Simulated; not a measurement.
Consider Ba2HN.

Input

```
crystal:
  lattice:
    - [2.0584879391, 1.1884685658, 6.9064918993]
    - [-2.0584879391, 1.1884685658, 6.9064918993]
    - [0.0, -2.3769371316, 6.9064918993]
  atoms:
    - { symbol: Ba, position: [0.2381644063, 0.2381644063, 0.2381644063] }
    - { symbol: Ba, position: [0.7618355937, 0.7618355937, 0.7618355937] }
    - { symbol: H, position: [0.0, 0.0, 0.0] }
    - { symbol: "N", position: [0.5, 0.5, 0.5] }
kpoints:
  mp_grid: { grid: [6, 6, 6] }
  band_path:
    path:
      - [0.0, 0.0, 0.0]
      - [0.5, 0.5, 0.5]
      - [0.8146276081, 0.1853723919, 0.5]
      - [0.5, -0.1853723919, 0.1853723919]
      - [0.5, 0.0, 0.0]
      - [0.3426861959, -0.3426861959, 0.0]
      - [0.6573138041, 0.0, 0.3426861959]
      - [0.5, 0.0, 0.5]
      - [0.0, 0.0, 0.5]
      - [0.0, 0.5, 0.5]
    npoints: 1
hamiltonian:
  xc: hse06
scf:
  occupations: { method: fixed }
  n_extra_bands: 5
output:
  forces: true
  stress: true
  eigenvalues: true
  write_density: true
  write_potential: true
  elf: true
  volumetric_format: npy
```

Launched as:

```sh
dft run input.yaml --threads 4 --pin off --max-ram 4608MiB --backend cpu --events-out ev --progress --plain --runs-dir out
```

Below, planes, directions and counts refer to the conventional cell (a = 4.12 Å, b = 4.12 Å, c = 20.72 Å, α = 90.00°, β = 90.00°, γ = 120.00°).

Space group R-3m; started from the measured structure prototype, which need not be the ambient phase; changed on purpose from its base cell (biaxial xy strain +2.7%); computed pressure about −2 GPa in this cell.

Computed with DFT, HSE06, plane waves, PAW.

What can the converged valence pseudo-density and electron localisation function tell about the bonding?

Ba–N (2.80 Å): ρ is about 0.24 e/Å³ halfway; the ELF is about 0.15 at the midpoint: a closed-shell, largely ionic contact.
Ba–H (3.09 Å): ρ at the midpoint is about 0.11 e/Å³; the ELF climbs to about 1 towards the hydrogen.

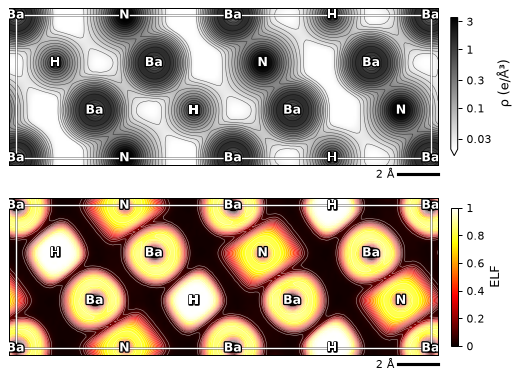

Computed valence pseudo-density and electron localisation function on the (110) plane of the conventional cell, in this order. 

Timing: the HSE06 single point behind this (4 atoms in its input) took 2.7 min on 4 threads of Arm Neoverse V2, with a peak memory of 3.8 GiB. The host was shared with other jobs. The program was a development build.
